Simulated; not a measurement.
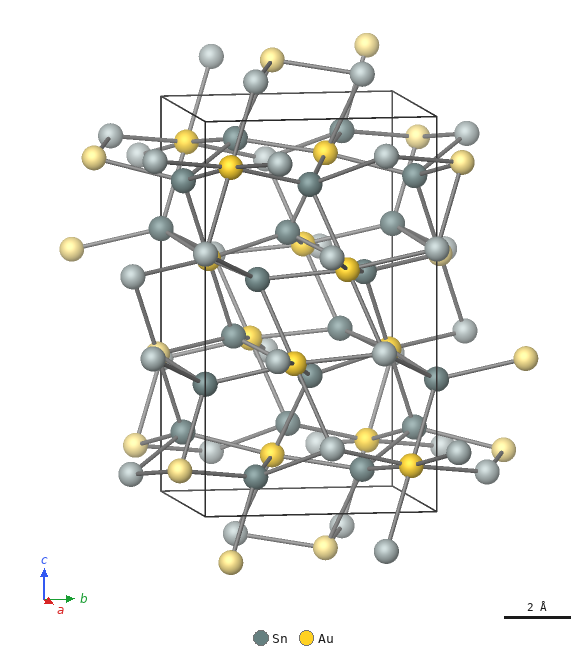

Structure drawing (ball-and-stick), viewed slightly off an axis. The conventional unit cell is outlined; an atom on or near a face, edge or corner is repeated at each equivalent position. Periodic images bonded to atoms of the box are shown as well, in fainter colours.

The cell is given by a = 7.04 Å, b = 7.18 Å, c = 12.10 Å, α = 90.00°, β = 90.00°, γ = 90.00°.

Connected in the drawing: Au–Sn up to 3.13 Å, Sn–Sn up to 3.20 Å (cut-off distances).

The composition is Sn2Au.

### What is the coordination of Au?

Each Au has six Sn in a distorted octahedral arrangement at about 2.8 to 2.9 Å.

### What is the coordination of Sn?

Each Sn has three Au and one Sn (about 2.8 to 2.9 Å to Au, 3.0 Å to Sn).

### What is the topology of the bonding, in broad terms?

The bonds build a three-dimensional framework.

Origin of the cell: a structure listed in the Materials Project. The geometry was optimised with DFT PBE, scalar-relativistic, plane waves, PAW.

Timing: the PBE cell relaxation behind this (24 atoms in its input) took 17 min on 4 threads of Arm Neoverse V2, with a peak memory of 5.6 GiB. The host was shared with other jobs. The program was a development build.
